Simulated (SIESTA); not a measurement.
**Energy of P along an even scaling of the cell**

System: P (Cmce, 4 atoms in the cell).
Method: Kohn-Sham DFT of a periodic cell, LDA, PseudoDojo 0.4 standard, converted to PSML, no spin polarisation (SIESTA 5.4.2).

The 7 runs differ only in the geometry, by an even scaling of the cell at fixed fractional positions. The structure derives from a Materials Project entry.

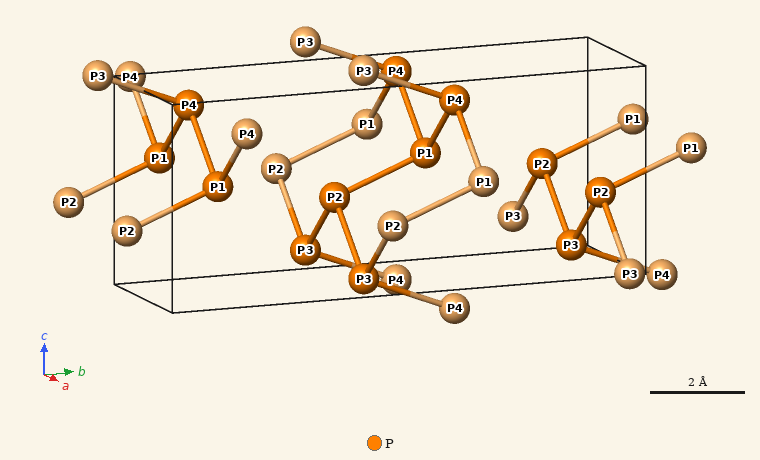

Figure 1. The structure of run 4 (ball-and-stick view of the cell 2 times as large as that of the calculation, set on its symmetry axes, seen slightly off an axis; neighbours outside the cell are drawn fainter; atoms are numbered from 1 in the order of the input). An atom can appear more than once, as a periodic image.

### Input of run 4
```
SystemName                      P
SystemLabel                     P
NumberOfSpecies                 1
NumberOfAtoms                   4
%block ChemicalSpeciesLabel
  1  15 P
%endblock ChemicalSpeciesLabel

LatticeConstant                 1.0 Ang
%block LatticeVectors
     1.6477431241    -5.4650377251     0.0000000000
     1.6477431241     5.4650377251     0.0000000000
     0.0000000000     0.0000000000     4.5436355900
%endblock LatticeVectors
AtomicCoordinatesFormat         Fractional
%block AtomicCoordinatesAndAtomicSpecies
     0.9041431300     0.0958568700     0.5888151700  1  P
     0.0958568700     0.9041431300     0.4111848300  1  P
     0.5958568700     0.4041431300     0.0888151700  1  P
     0.4041431300     0.5958568700     0.9111848300  1  P
%endblock AtomicCoordinatesAndAtomicSpecies

%block kgrid.MonkhorstPack
    8   0   0  0.0
    0   8   0  0.0
    0   0   6  0.0
%endblock kgrid.MonkhorstPack
XC.Functional                   LDA
XC.Authors                      PW92
PAO.BasisSize                   DZP
PAO.EnergyShift                 0.003 Ry
Mesh.Cutoff                     500 Ry
OccupationFunction              FD
ElectronicTemperature           0.05 eV
MaxSCFIterations                120
SCF.MustConverge                false
SCF.Mixer.Method                Pulay
SCF.Mixer.Weight                0.25
SCF.Mixer.History               8
SCF.DM.Tolerance                5.0e-05
SCF.H.Tolerance                 1.0e-03 eV
WriteForces                     true
Charge.Mulliken                 end
```

Command:
```bash
siesta P.fdf > P.out 2>&1
```

Run 3 differs from it as follows:
```diff
-     1.6477431241    -5.4650377251     0.0000000000
-     1.6477431241     5.4650377251     0.0000000000
-     0.0000000000     0.0000000000     4.5436355900
+     1.6366841122    -5.4283585144     0.0000000000
+     1.6366841122     5.4283585144     0.0000000000
+     0.0000000000     0.0000000000     4.5131404726
```

### Results, with one run withheld

| run | volume per atom (Å³) | free energy per atom, from the lowest run given (meV) | pressure (GPa) | gap on the mesh (eV) |
| --- | --- | --- | --- | --- |
| 1 | 19.230 | 12.90 | 4.44 | 0.03 |
| 2 | 19.639 | 4.09 | 2.50 | 0.02 |
| 3 | 20.049 | ? | ? | ? |
| 4 | 20.458 | 0.00 | −0.78 | 0.02 |
| 5 | 20.867 | 3.81 | −2.17 | 0.06 |
| 6 | 21.276 | 10.99 | −3.42 | 0.09 |
| 7 | 21.685 | 21.20 | −4.55 | 0.13 |

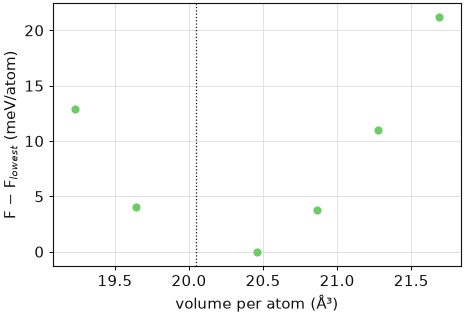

Figure 2. Free energy per atom of the runs given; the dotted line marks run 3.

Estimate the energy of run 3 from the others.

A cubic polynomial in V^(−2/3) (the Birch–Murnaghan form), fitted to the 6 runs given, misses them by under 0.01 meV per atom. With x = V^(−2/3) − 0.13353 Å⁻², it reads F = 0.19114 − 1312.1 x + 6.0099e+05 x² + 8.0956e+05 x³ (meV per atom). At run 3 it gives −0.06 meV per atom, and the run itself gives −0.05. The slope of the fit gives a pressure −dF/dV of 0.77 GPa there, and the run prints 0.78 GPa. The fit has its minimum at 20.246 Å³ per atom, where V d²F/dV² gives 76.9 GPa. Cell shape and fractional positions are held, so this is the stiffness under even scaling; the relaxed bulk modulus wasn't computed. The gap on the mesh lies between 0.00 eV (run 3) and 0.13 eV (run 7); run 3 has 0.00 eV. These are gaps of this functional on this mesh, which can miss the band edges; they aren't the measured gap.

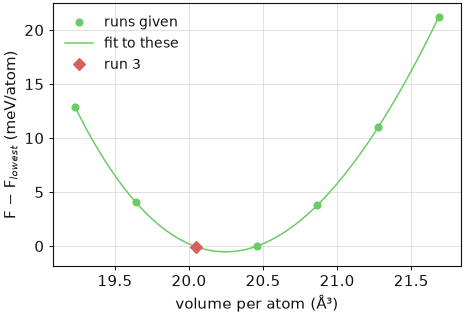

Figure 3. The fit and the withheld run.

### Some lines of the output (run 3)
```
[...]
outcell: Cell volume (Ang**3)        :     80.1941
stepf: Fermi-Dirac step function
siesta: Etot    =      -756.112259
siesta: FreeEng =      -756.112714
        iscf     Eharris(eV)        E_KS(eV)     FreeEng(eV)     dDmax    Ef(eV) dHmax(eV)
siesta: E_KS(eV) =             -756.1615
siesta: E_KS - E_eggbox =      -756.1615
siesta: Etot    =      -756.161544
siesta: FreeEng =      -756.162316
siesta:         Fermi =      -4.413232
siesta: Cell volume =         80.194066 Ang**3
    Orbital volume contribution        =           3.138338 eV
```

Notes: Points of doubt noted for this run: mulliken charges mean little with such far-reaching orbitals. With a small basis of atomic orbitals these values can differ much from converged plane-wave results.

Cost: 7 timed runs behind this (LDA single point; inputs of 4 atoms) took 3.1 to 3.9 min of wall time each (median 3.3 min), on one thread of Intel Xeon at 2.5 GHz (Skylake/Cascade Lake). Launch command of the longest: `siesta < P.fdf > P.out 2>&1`. The hosts were shared, so the times are rough.
